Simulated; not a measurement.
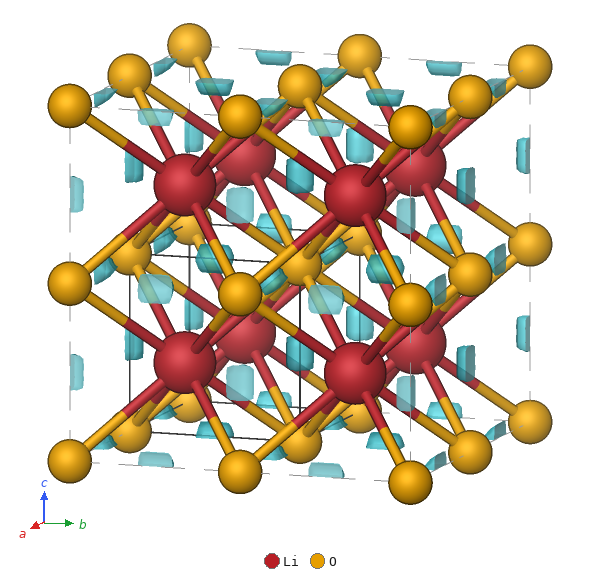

The teal surface encloses the points that the centre of a probe sphere of radius 0.35 Å can occupy in LiO in space group Pm-3m, computed on a grid of about 0.11 Å (2×2×2 cells shown, view slightly off an axis; pale faces close the region where the box cuts it).

Hard-sphere model; covalent radii (Cordero): Li 1.28 Å, O 0.66 Å.

The cell is taken from the input geometry of an electronic-structure calculation (not necessarily at equilibrium).

```
CELL_PARAMETERS angstrom
2.53812 0.00000 0.00000
0.00000 2.53812 0.00000
0.00000 0.00000 2.53812
ATOMIC_POSITIONS crystal
Li 0.50000 0.50000 0.50000
O 0.00000 0.00000 0.00000
```

Question: Do these regions connect?

Answer: They are isolated pockets that do not connect across cells.

Question: What share of the cell can the probe's centre reach?

Answer: About 1.2 % of the volume (0.2 Å³ of 16.4 Å³).

Question: Give the largest included and the largest free sphere.

Answer: The largest sphere that fits anywhere has a diameter of 1.03 Å; the largest that can travel through the crystal, about 0.5 Å.

Question: How does the connectivity change as the probe shrinks?

Answer: Below a radius of about 0.26 Å the space forms a three-dimensional network. These are grid estimates, good to about 0.05 Å.

The run behind this (2 atoms in its input, 2 SCF iterations) was stopped at its time limit after 2.4 s of wall time on one thread (processor not recorded). The program was a development build.
